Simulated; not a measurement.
System: Se.

Space group R-3; not relaxed (largest force 0.5 eV/Å); the calculation finds a residual pressure of about 3 GPa at this fixed cell.

```
Se
1.0
    11.36200    0.00000    0.00000
    -5.68100    9.83978    0.00000
     0.00000    0.00000    4.42900
Se
18
Direct
  0.49354 0.86894 0.78712
  0.82688 0.53560 0.45378
  0.16021 0.20227 0.12045
  0.79773 0.95794 0.12045
  0.13106 0.62461 0.78712
  0.46440 0.29127 0.45378
  0.04206 0.83979 0.12045
  0.37539 0.50646 0.78712
  0.70873 0.17312 0.45378
  0.83979 0.79773 0.87955
  0.17312 0.46440 0.54622
  0.50646 0.13106 0.21288
  0.53560 0.70873 0.54622
  0.86894 0.37539 0.21288
  0.20227 0.04206 0.87955
  0.29127 0.82688 0.54622
  0.62461 0.49354 0.21288
  0.95794 0.16021 0.87955
```

All numbers below come from DFT PBE, scalar-relativistic, plane waves, PAW.

Question: What makes up the frontier states of this crystal?

Answer: It is gapped, with a Kohn–Sham gap of 1.2 eV on the k-point mesh.
- The top of the valence band: Se 4p (over 95 %) by Löwdin projection on a minimal orbital set.
- The bottom of the conduction band: Se 4p (90 %) and Se 4s (10 %) by Löwdin projection on a minimal orbital set.

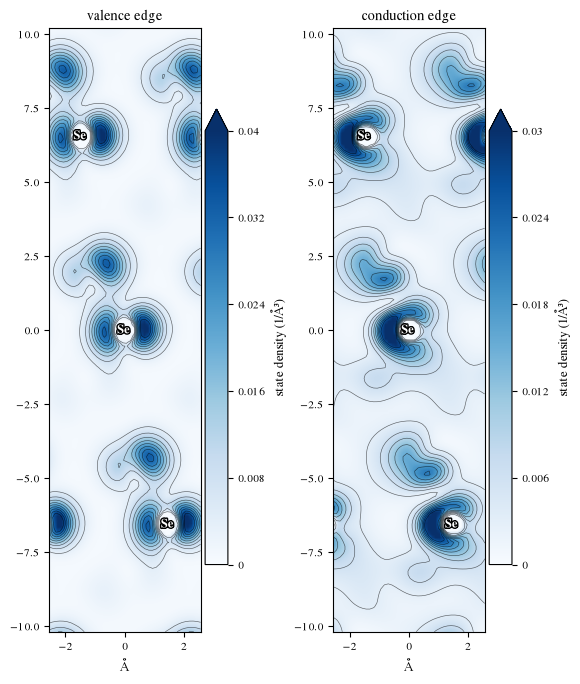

Computed densities of these states (windows −0.6 to 0.0 eV and +1.2 to +1.8 eV about the valence-band maximum) on the (110) plane of the conventional cell.

The plotted fields are those of the smooth pseudo-waves, so they aren't physical inside the PAW spheres.

The run took 29 s on 2 threads of Arm Neoverse N1, on a shared host, peak memory 0.6 GiB.
